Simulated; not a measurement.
Consider Cr.

The calculation's input:

```
crystal:
  lattice:
    - [1.147050505, -2.46702512, 0.0]
    - [1.147050505, 2.46702512, 0.0]
    - [0.0, 0.0, 4.06431074]
  atoms:
    - { symbol: Cr, position: [0.87053258, 0.12946742, 0.75], spin: 3.0 }
    - { symbol: Cr, position: [0.12946742, 0.87053258, 0.25], spin: -1.5 }
hamiltonian:
  xc: pbe
  pseudopotentials: { kind: paw }
magnetization:
  spin_polarized: true
kpoints:
  mp_grid: { grid: [13, 13, 7] }
scf:
  occupations: { method: fermi_dirac, width: 0.05 }
output:
  forces: true
  stress: true
  eigenvalues: true
  write_density: true
  write_potential: true
  elf: true
  volumetric_format: npy
```

Run with:

```sh
dft run input.yaml --threads 2 --pin off --max-ram 5632MiB --backend cpu --events-out ev --progress --plain --runs-dir out
```

Below, planes, directions and counts refer to the conventional cell (a = 2.29 Å, b = 4.93 Å, c = 4.06 Å, α = 90.00°, β = 90.00°, γ = 90.00°).

Space group Cmcm (the run itself found Amm2); a cell that goes back to a database of computed crystals (as listed there, or changed since), not necessarily the ambient phase; computed pressure about 8 GPa in this cell; the program warned that a starting moment wasn't kept; spin-polarised, but the moments vanished.

These are results of Kohn-Sham DFT of a periodic cell, PBE, built-in PAW, not measurements.

What can the converged valence pseudo-density and electron localisation function tell about the bonding?

Answer. Cr–Cr (2.29 Å): ρ at the midpoint is about 0.51 e/Å³; the ELF is about 0.25 at the midpoint; no localised pair shows between them.

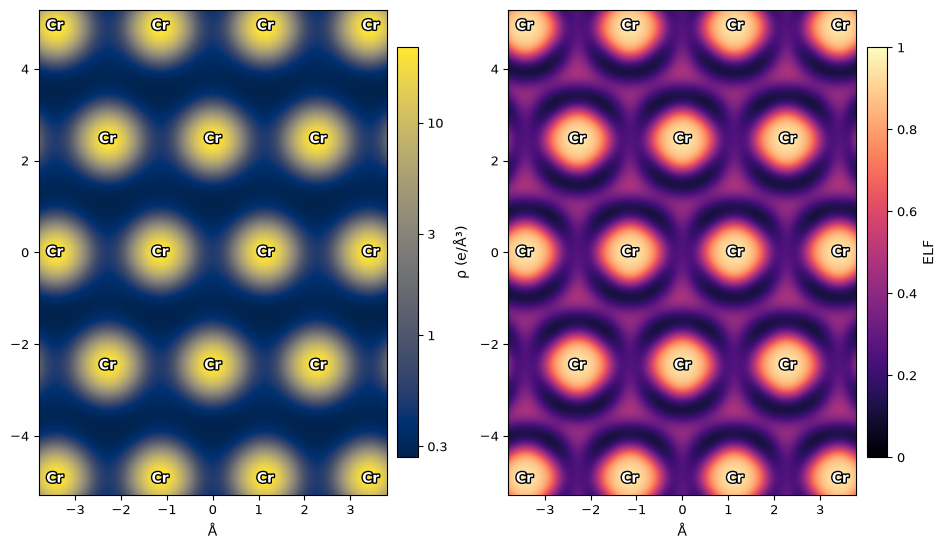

Computed valence pseudo-density and electron localisation function on the (001) plane of the conventional cell, in this order. 

The density is the valence pseudo-density of a PAW calculation; it isn't the true density close to the nuclei.

Cost: a run of the PBE single point behind this (2 atoms in its input) took 21 s (wall time) on 2 threads of Intel Xeon 6975P-C (Granite Rapids), with a peak memory of 0.59 GiB. The host was shared, and the program was a development build.
